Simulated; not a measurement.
Input file:

```
crystal:
  lattice:
    - [-5.7769209609, 3.3353068718, 6.3650226989]
    - [5.7769209609, -3.3353068718, 6.3650226989]
    - [3.8512806405, 6.6706137437, -6.3650226989]
  atoms:
    - { symbol: Si, position: [0.2397988032, 0.0731321366, 0.25] }
    - { symbol: Si, position: [0.7397988032, 0.5731321366, 0.25] }
    - { symbol: Si, position: [0.1147988032, 0.4481321366, 0.5] }
    - { symbol: Si, position: [0.6147988032, 0.9481321366, 0.5] }
    - { symbol: Si, position: [0.4897988032, 0.3231321366, 0.75] }
    - { symbol: Si, position: [0.9897988032, 0.8231321366, 0.75] }
    - { symbol: Si, position: [0.8647988032, 0.1981321366, 0.0] }
    - { symbol: Si, position: [0.3647988032, 0.6981321366, 1.0] }
    - { symbol: Si, position: [0.3231321366, 0.4897988032, 0.25] }
    - { symbol: Si, position: [0.8231321366, 0.9897988032, 0.25] }
    - { symbol: Si, position: [0.1981321366, 0.8647988032, 0.5] }
    - { symbol: Si, position: [0.6981321366, 0.3647988032, 0.5] }
    - { symbol: Si, position: [0.5731321366, 0.7397988032, 0.75] }
    - { symbol: Si, position: [0.0731321366, 0.2397988032, 0.75] }
    - { symbol: Si, position: [0.9481321366, 0.6147988032, 1.0] }
    - { symbol: Si, position: [0.4481321366, 0.1147988032, 0.0] }
    - { symbol: Si, position: [0.4268678634, 0.2602011968, 0.25] }
    - { symbol: Si, position: [0.9268678634, 0.7602011968, 0.25] }
    - { symbol: Si, position: [0.3018678634, 0.6352011968, 0.5] }
    - { symbol: Si, position: [0.8018678634, 0.1352011968, 0.5] }
    - { symbol: Si, position: [0.6768678634, 0.5102011968, 0.75] }
    - { symbol: Si, position: [0.1768678634, 0.0102011968, 0.75] }
    - { symbol: Si, position: [0.0518678634, 0.3852011968, 0.0] }
    - { symbol: Si, position: [0.5518678634, 0.8852011968, 1.0] }
    - { symbol: Si, position: [0.5102011968, 0.6768678634, 0.25] }
    - { symbol: Si, position: [0.0102011968, 0.1768678634, 0.25] }
    - { symbol: Si, position: [0.3852011968, 0.0518678634, 0.5] }
    - { symbol: Si, position: [0.8852011968, 0.5518678634, 0.5] }
    - { symbol: Si, position: [0.7602011968, 0.9268678634, 0.75] }
    - { symbol: Si, position: [0.2602011968, 0.4268678634, 0.75] }
    - { symbol: Si, position: [0.1352011968, 0.8018678634, 1.0] }
    - { symbol: Si, position: [0.6352011968, 0.3018678634, 0.0] }
    - { symbol: Ag, position: [0.1235865164, 0.1248850354, 0.003665667] }
total_charge: 1
basis:
  ecutwfc: 420
  xc_grid: 2
kpoints:
  mp_grid: { grid: [2, 2, 2], shift: [0.5, 0.5, 0.5] }
hamiltonian:
  xc: pbe
scf:
  occupations: { method: gaussian, width: 0.02 }
output:
  forces: true
  stress: false
  eigenvalues: true
  write_density: true
  write_potential: true
  elf: true
  volumetric_format: npy
relax:
  adjacent_minimum: "off"
  f_tol: 0.02
  max_steps: 60
```

Command:

```sh
dft run input.yaml --threads 4 --pin off --max-ram 10240MiB --backend cpu --events-out ev --progress --plain --runs-dir out
```

The fields are those of the run's last geometry, not of the input's.

These are results of DFT PBE, scalar-relativistic, plane waves, PAW, not measurements.

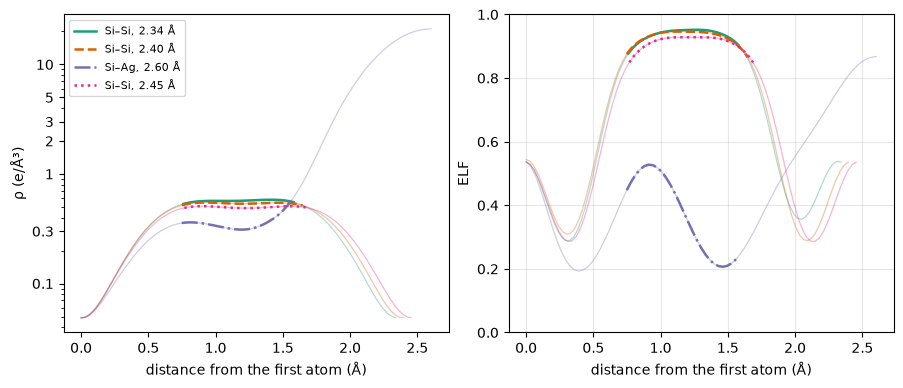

Si32Ag (cell charge +1, with a compensating background) (cell with a defect). Valence pseudo-density and electron localisation function along straight lines between neighbouring atoms. Thin, pale parts lie inside the atomic spheres.

In a PAW calculation such maps are meaningful between the atoms, not at the nuclei.

What can be read from the curves?

Answer. Si–Si (2.34 Å): the density is about 0.57 e/Å³ at the midpoint; the ELF peaks at about 0.95 between the atoms.
Si–Si (2.40 Å): ρ at the midpoint is about 0.54 e/Å³; the ELF peaks at about 0.95 between the atoms.
Si–Ag (2.60 Å): ρ at the midpoint is about 0.33 e/Å³; the ELF peaks at about 0.55 in the valence shell of Si, 0.9 Å from its nucleus, and drops to about 0.20 between the two atoms; no shared electron pair shows on this line.
Si–Si (2.45 Å): ρ at the midpoint is about 0.49 e/Å³; the ELF peaks at about 0.95 between the atoms.

Timing: a run of the PBE relaxation behind this (33 atoms in its input) took 26 s of wall time on 4 threads of Intel Xeon Platinum 8581C (Emerald Rapids), with a peak memory of 1.6 GiB. The host was shared, and the program was a development build.
